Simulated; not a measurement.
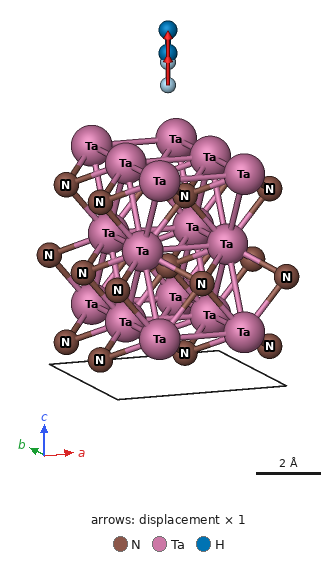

This is a constrained relaxation of a slab of composition Ta6HN6 (cut from the P-6m2 phase). The starting structure is drawn faded, the final one solid; red arrows show the displacements, at their true length.

A ball-and-stick model of the cell of the calculation, outlined in the plane, without the vacuum (origin shifted), seen slightly off an axis.

Case: 1 H2 a cell, upright, over a hollow Ta-Ta site. The slab is the (1 0 0) face of TaN with H2 on it. 12 atoms are held fixed.

Theory: DFT PBE+D3(BJ), scalar-relativistic, plane waves, PAW.

Input file:
```yaml
crystal:
  lattice:
    - [5.7615861975, 0.0, 0.0]
    - [0.0, 5.8570264689, 0.0]
    - [0.0, 0.0, 24.6677226648]
  atoms:
    - { symbol: "N", position: [0.0, 0.75, 0.3243104404] }
    - { symbol: "N", position: [0.0, 0.25, 0.3243104404] }
    - { symbol: "N", position: [0.5, 0.75, 0.3243104404] }
    - { symbol: "N", position: [0.5, 0.25, 0.3243104404] }
    - { symbol: Ta, position: [0.25, 0.0, 0.3585814983] }
    - { symbol: Ta, position: [0.25, 0.5, 0.3585814983] }
    - { symbol: Ta, position: [0.75, 0.0, 0.3585814983] }
    - { symbol: Ta, position: [0.75, 0.5, 0.3585814983] }
    - { symbol: "N", position: [0.0, 0.5, 0.4271236141] }
    - { symbol: "N", position: [0.0, 0.0, 0.4271236141] }
    - { symbol: "N", position: [0.5, 0.5, 0.4271236141] }
    - { symbol: "N", position: [0.5, 0.0, 0.4271236141] }
    - { symbol: Ta, position: [0.25, 0.75, 0.4626567718] }
    - { symbol: Ta, position: [0.25, 0.25, 0.4626567718] }
    - { symbol: Ta, position: [0.75, 0.75, 0.4626567718] }
    - { symbol: Ta, position: [0.75, 0.25, 0.4626567718] }
    - { symbol: "N", position: [0.0, 0.25, 0.5311302675] }
    - { symbol: "N", position: [0.0, 0.75, 0.5311302675] }
    - { symbol: "N", position: [0.5, 0.25, 0.5311302675] }
    - { symbol: "N", position: [0.5, 0.75, 0.5311302675] }
    - { symbol: Ta, position: [0.25, 0.5, 0.5661776436] }
    - { symbol: Ta, position: [0.25, 0.0, 0.5661776436] }
    - { symbol: Ta, position: [0.75, 0.5, 0.5661776436] }
    - { symbol: Ta, position: [0.75, 0.0, 0.5661776436] }
    - { symbol: H, position: [0.0, 0.0, 0.6642815518] }
    - { symbol: H, position: [0.0, 0.0, 0.6946856556] }
basis:
  ecutwfc: 420
kpoints:
  mp_grid: { grid: [3, 3, 1] }
hamiltonian:
  xc: pbe
  dispersion: d3bj
scf:
  occupations: { method: gaussian, width: 0.1 }
output:
  forces: true
  eigenvalues: true
relax:
  adjacent_minimum: "off"
  f_tol: 0.04
  max_steps: 100
  constraints: [{ sites: [0, 1, 2, 3, 4, 5, 6, 7, 8, 9, 10, 11] }]
efield:
  axis: 3
  dipole_correction: true
  ramp_width: 0.04
```

Command:
```bash
dft run input.yaml --threads 4 --pin off --max-ram 10240MiB --backend cpu --events-out ev --progress --plain --runs-dir out
```

Q: What happened in the run?

A: After 7 geometry steps the energy has fallen by 0.151 eV per cell of the calculation. Largest force component left free by the constraints: 0.53 eV/Å at the start, 0.012 eV/Å at the end. The largest moves, 1.04 Å, are those of H25 and H26. H26 goes along the normal (+c). N and Ta stay in place. The lattice vectors keep their values. Cost: 2.1 min on 4 threads of Arm Neoverse V2, on a shared host, peak memory 2.1 GiB.

Limits of the set-up: the periodic images lie only 5.8 Å apart, so the values are limited by the cell's size.
